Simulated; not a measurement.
# Two runs on HfS₂

System: HfS₂ (P-3m1, 3 atoms in the cell).
Method of run 1: Kohn-Sham DFT of a periodic cell, revPBE, built-in PAW, no spin polarisation.

The structure derives from a Materials Project entry. Text and figures count atoms from 1; the logs count them from 0 in places.

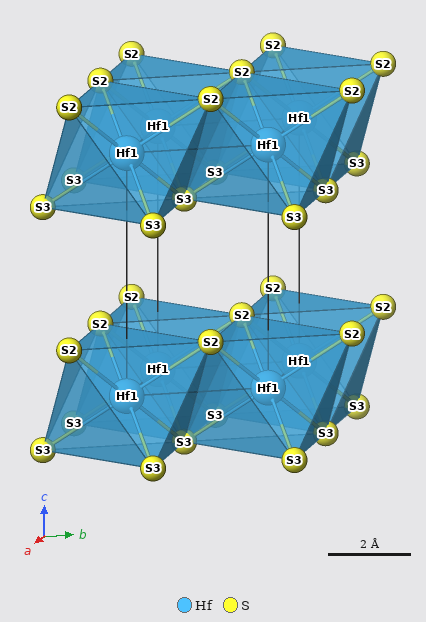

Figure 1. The starting structure (polyhedral view of the cell of the calculation, seen slightly off an axis; polyhedra are completed across the faces of the cell; atoms are numbered from 1 in the order of the input).

## Input, run 1
```yaml
crystal:
  lattice:
    - [3.63966418, 0.0, 0.0]
    - [-1.81983209, 3.1520416411, 0.0]
    - [0.0, 0.0, 6.05556247]
  atoms:
    - { symbol: Hf, position: [0.0, 0.0, 0.0] }
    - { symbol: S, position: [0.3333333333, 0.6666666667, 0.23604795] }
    - { symbol: S, position: [0.6666666667, 0.3333333333, 0.76395205] }
hamiltonian:
  xc: revpbe
  pseudopotentials: { kind: paw }
kpoints:
  mp_grid: { grid: [8, 8, 5] }
scf:
  occupations: { method: fermi_dirac, width: 0.05 }
output:
  forces: true
  stress: true
  eigenvalues: true
relax:
  f_tol: 0.01
  max_steps: 40
  cell: { stress_tol: 0.05 }
```

Launched with:
```bash
dft run input.yaml --threads 2 --pin off --max-ram 5632MiB --backend cpu --events-out ev --progress --plain --runs-dir out
```

Hardware: 2 threads of Intel Xeon @ 2.70GHz, 189 GiB of memory available, shared host.

## Output, shortened to warnings, some set-up lines, iterations and results (run 1)
```
Basis set: ecut = 420 eV, 1317 PW (Γ), exchange–correlation on 50×50×90 points (8 copies of the dense FFT grid, shifted against one another)
Symmetry: 12 space group operations
k-points: 40 of 320
Initial density: superposition of atomic densities (neutral atoms: chi_scale 0, normalization atom), corrected by the library's trained network
[...]
SCF iter   1: F=—  HF=-17544.001319 eV  |F-HF|=—  |Δ(HF+E_count)|=         —  Δρ=2.19e-3  dr2=2.11e-3  ethr=1.77e-3  ⟨swp⟩=5.8  Hψ=3890  notcnv=0
SCF iter   2: F=—  HF=-17544.001071 eV  |F-HF|=—  |Δ(HF+E_count)|=   2.47e-4  Δρ=1.29e-3  dr2=7.87e-4  ethr=5.56e-6  ⟨swp⟩=2.2  Hψ=1972  notcnv=0
SCF iter   3: F=—  HF=-17544.001744 eV  |F-HF|=—  |Δ(HF+E_count)|=   6.73e-4  Δρ=3.34e-4  dr2=8.95e-5  ethr=2.07e-6  ⟨swp⟩=2.8  Hψ=1528  notcnv=0
SCF iter   4: F=—  HF=-17544.001724 eV  |F-HF|=—  |Δ(HF+E_count)|=   1.98e-5  Δρ=1.64e-4  dr2=2.17e-5  ethr=2.35e-7  ⟨swp⟩=2.0  Hψ=1667  notcnv=0
SCF iter   5: F=—  HF=-17544.001739 eV  |F-HF|=—  |Δ(HF+E_count)|=   1.49e-5  Δρ=6.66e-5  dr2=3.97e-6  ethr=5.72e-8  ⟨swp⟩=2.0  Hψ=1504  notcnv=0
[... 117 lines ...]
SCF iter   4: F=—  HF=-17544.106677 eV  |F-HF|=—  |Δ(HF+E_count)|=   3.20e-7  Δρ=2.95e-6  dr2=1.62e-9  ethr=2.11e-10  ⟨swp⟩=2.0  Hψ=1680  notcnv=0
SCF iter   5: F=—  HF=-17544.106677 eV  |F-HF|=—  |Δ(HF+E_count)|=   7.77e-9  Δρ=7.49e-7  dr2=1.84e-10  ethr=4.27e-12  ⟨swp⟩=2.0  Hψ=1613  notcnv=0
SCF iter   6: F=-17544.106677 eV  HF=-17544.106677 eV  |F-HF|=1.46e-11  |Δ(HF+E_count)|=  5.31e-10  Δρ=5.40e-8  dr2=2.20e-12  ethr=1.00e-12  ⟨swp⟩=7.9  Hψ=5387  notcnv=0
SCF 14 converged in 6 iterations: F = -17544.106677 eV  dr2 = 2.20e-12
relax step  14: F+E_penalty+E_count = -17544.10667658 eV  Δ(F+E_penalty+E_count) = -1.984e-3 eV  max|allowed force component| = 7.765e-4 eV/Å  Δτ_max = 0.0000 Å  P = +0.010 …
basis re-selected at this cell: Δ(F+E_penalty+E_count) = -1.984e-3 eV, ΔP = +0.010 GPa vs the last step (what re-selecting the basis moved, of the pressure what is left beyond the Pulay correction that the steps carried, after the strain that the cell walked since its last selection, with what the …
SCF converged after 6 iterations
Free energy (F): -17544.106677 eV
Harris-Foulkes:  -17544.106677 eV  (|F-HF|=1.46e-11)
Internal energy: -17544.106676 eV  (E = F + TS)
E sigma→0 (E₀):  -17544.106677 eV
Entropy (-TS):   -0.000000 eV (-0.000 meV/atom)
Fermi energy:    5.463163 eV
--- Per-component energies (eV) ---
  E_band       = -366.728534
  E_kinetic    = 631.856371
  E_local      = -11103.580091  (includes V_loc(G=0)·N_el)
  E_nonlocal   = -1188.972451
  E_hartree    = 5157.970009
  E_xc         = -493.940872
  E_vxc        = -439.431266  (∫ρ·V_xc dr)
  E_paw        = -8140.148631  (= ΣΔE_a)
  E_vpaw       = 1417.458861  (= ΣTr[D̂ρ^β])
  E_aug_tail   = 0.000002  (compensation charges beyond the density's cutoff)
  E_ewald      = -2407.103817
  E_core_change = -0.187197  (= ΣΔE_core)
  E_smearing   = -0.000000  (= −TS)
  E_closure    = -0.000000  (closes the sum)
  Σ components = -17544.106677   (vs F -17544.106677, Δ=0.00e0)
--- Forces (eV/Å), atoms counted from 1 ---
  atom   1  Hf    -0.00000000    -0.00000000     0.00000000
  atom   2  S     -0.00000000     0.00000000    -0.00077648
  atom   3  S      0.00000000    -0.00000000     0.00077648
  max |Σ_I F_I| component: 1.05e-30 eV/Å
--- Stress (GPa, compression-positive) ---
       -0.009181       0.000000      -0.000000
        0.000000      -0.009181      -0.000000
       -0.000000      -0.000000       0.048601
  P = ⅓ Tr σ = 0.0101 GPa (0.101 kbar)
--- Relaxed structure (12 steps of the walk, 12 accepted, 2 SCFs on fresh bases) ---
  F+E_penalty+E_count = -17544.10667658 eV   max|allowed force component| = 7.765e-4 eV/Å   (the final SCF, on the basis selected at the relaxed cell)
  cell:  # Å, volume = 92.1900 Å³
    - [3.6799814409610776, -2.6402494205369335e-32, 8.3288632673427e-17]
[...]
```

Run 2 used a changed input.

## The two runs side by side

| quantity | run 1 | run 2 |
| --- | --- | --- |
| outcome | converged | converged |
| free energy per atom (eV) | −5848.0356 | −5848.4631 |
| gap on the mesh (eV) | 1.40 | – |
| pressure (GPa) | 0.01 | 0.00 |
| volume per atom (Å³) | 30.73 | 21.58 |
| largest force (eV/Å) | 0.001 | 0.000 |
| SCF iterations | 99 | 53 |
| irreducible k-points | 40 | 40 |

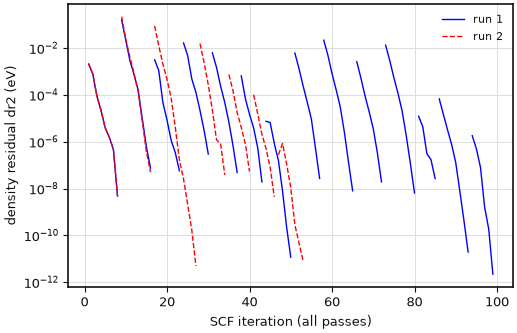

Figure 2. Convergence of the two runs: density residual dr2 against the SCF iteration. A break in a curve parts two SCF passes. Run 1 takes 99 iterations in all, and run 2 takes 53.

Which change of the input explains these differences?

The change (lines with − go, lines with + come):
```diff
+  dispersion: d4
-  eigenvalues: true
```

The total energies belong to different models, so their difference says nothing on which is more stable or more accurate. The volume per atom goes from 30.73 to 21.58 Å³. The SCF takes 53 iterations over all geometry steps against 99.

## Output, shortened to warnings, some set-up lines, iterations and results (run 2)
```
Basis set: ecut = 420 eV, 1317 PW (Γ), exchange–correlation on 50×50×90 points (8 copies of the dense FFT grid, shifted against one another)
Symmetry: 12 space group operations
k-points: 40 of 320
Initial density: superposition of atomic densities (neutral atoms: chi_scale 0, normalization atom), corrected by the library's trained network
[...]
SCF iter   1: F=—  HF=-17545.355947 eV  |F-HF|=—  |Δ(HF+E_count)|=         —  Δρ=2.19e-3  dr2=2.11e-3  ethr=1.77e-3  ⟨swp⟩=5.8  Hψ=3890  notcnv=0
SCF iter   2: F=—  HF=-17545.355702 eV  |F-HF|=—  |Δ(HF+E_count)|=   2.45e-4  Δρ=1.29e-3  dr2=7.87e-4  ethr=5.56e-6  ⟨swp⟩=2.2  Hψ=1972  notcnv=0
SCF iter   3: F=—  HF=-17545.356372 eV  |F-HF|=—  |Δ(HF+E_count)|=   6.70e-4  Δρ=3.34e-4  dr2=8.95e-5  ethr=2.07e-6  ⟨swp⟩=2.8  Hψ=1528  notcnv=0
SCF iter   4: F=—  HF=-17545.356351 eV  |F-HF|=—  |Δ(HF+E_count)|=   2.05e-5  Δρ=1.64e-4  dr2=2.17e-5  ethr=2.35e-7  ⟨swp⟩=2.0  Hψ=1667  notcnv=0
SCF iter   5: F=—  HF=-17545.356366 eV  |F-HF|=—  |Δ(HF+E_count)|=   1.49e-5  Δρ=6.66e-5  dr2=3.97e-6  ethr=5.72e-8  ⟨swp⟩=2.0  Hψ=1504  notcnv=0
[... 57 lines ...]
SCF iter   5: F=—  HF=-17545.389174 eV  |F-HF|=—  |Δ(HF+E_count)|=   1.04e-8  Δρ=1.11e-6  dr2=2.80e-10  ethr=2.80e-11  ⟨swp⟩=2.0  Hψ=1665  notcnv=0
SCF iter   6: F=—  HF=-17545.389174 eV  |F-HF|=—  |Δ(HF+E_count)|=  9.79e-10  Δρ=3.15e-7  dr2=4.71e-11  ethr=1.00e-12  ⟨swp⟩=2.0  Hψ=1680  notcnv=0
SCF iter   7: F=-17545.389174 eV  HF=-17545.389174 eV  |F-HF|=1.82e-11  |Δ(HF+E_count)|=  1.16e-10  Δρ=7.57e-8  dr2=8.12e-12  ethr=1.00e-12  ⟨swp⟩=6.0  Hψ=4250  notcnv=0
SCF 7 converged in 7 iterations: F = -17545.389174 eV  dr2 = 8.12e-12
relax step   7: F+E_penalty+E_count = -17545.38917431 eV  Δ(F+E_penalty+E_count) = +6.711e-4 eV  max|allowed force component| = 3.807e-4 eV/Å  Δτ_max = 0.0000 Å  P = +0.002 …
basis re-selected at this cell: Δ(F+E_penalty+E_count) = +6.711e-4 eV, ΔP = -0.003 GPa vs the last step (what re-selecting the basis moved, of the pressure what is left beyond the Pulay correction that the steps carried, after the strain that the cell walked since its last selection, with what the …
SCF converged after 7 iterations
Free energy (F): -17545.389174 eV
Harris-Foulkes:  -17545.389174 eV  (|F-HF|=1.82e-11)
Internal energy: -17545.389171 eV  (E = F + TS)
E sigma→0 (E₀):  -17545.389172 eV
Entropy (-TS):   -0.000004 eV (-0.001 meV/atom)
Fermi energy:    10.225693 eV
--- Per-component energies (eV) ---
  E_band       = -186.307805
  E_kinetic    = 635.189682
  E_local      = -7979.347896  (includes V_loc(G=0)·N_el)
  E_nonlocal   = -1188.579665
  E_hartree    = 3685.597987
  E_xc         = -495.112456
  E_vxc        = -441.133942  (∫ρ·V_xc dr)
  E_paw        = -8140.679330  (= ΣΔE_a)
  E_vpaw       = 1416.367894  (= ΣTr[D̂ρ^β])
  E_aug_tail   = 0.000002  (compensation charges beyond the density's cutoff)
  E_ewald      = -4060.791879
  E_disp       = -1.478418  (pairwise vdW)
  E_core_change = -0.187197  (= ΣΔE_core)
  E_smearing   = -0.000004  (= −TS)
  E_closure    = -0.000000  (closes the sum)
  Σ components = -17545.389174   (vs F -17545.389174, Δ=0.00e0)
--- Forces (eV/Å), atoms counted from 1 ---
  atom   1  Hf     0.00000000    -0.00000000     0.00000000
  atom   2  S      0.00000000     0.00000000    -0.00038065
  atom   3  S      0.00000000    -0.00000000     0.00038065
  max |Σ_I F_I| component: 5.42e-20 eV/Å
--- Stress (GPa, compression-positive) ---
        0.003317       0.000000       0.000000
        0.000000       0.003317      -0.000000
        0.000000      -0.000000      -0.001085
  P = ⅓ Tr σ = 0.0018 GPa (0.018 kbar)
--- Relaxed structure (6 steps of the walk, 5 accepted, 1 SCFs on fresh bases) ---
  F+E_penalty+E_count = -17545.38917431 eV   max|allowed force component| = 3.807e-4 eV/Å   (the final SCF, on the basis selected at the relaxed cell)
  cell:  # Å, volume = 64.7533 Å³
    - [3.607294221248621, 3.6447857721025185e-33, -1.616552101216351e-17]
[...]
```

For both runs: Points of doubt noted for this run: forces on files of another functional. Spin–orbit coupling is left out, which matters for Hf.

Wall time of the runs with 3 atoms in the input: revPBE+D4 cell relaxation, 12 s on 2 threads of Arm Neoverse V2; revPBE cell relaxation, 46 s on 2 threads of Intel Xeon at 2.7 GHz. The times give a sense of scale, and aren't a controlled comparison. The machines were shared, and the program was a development build.
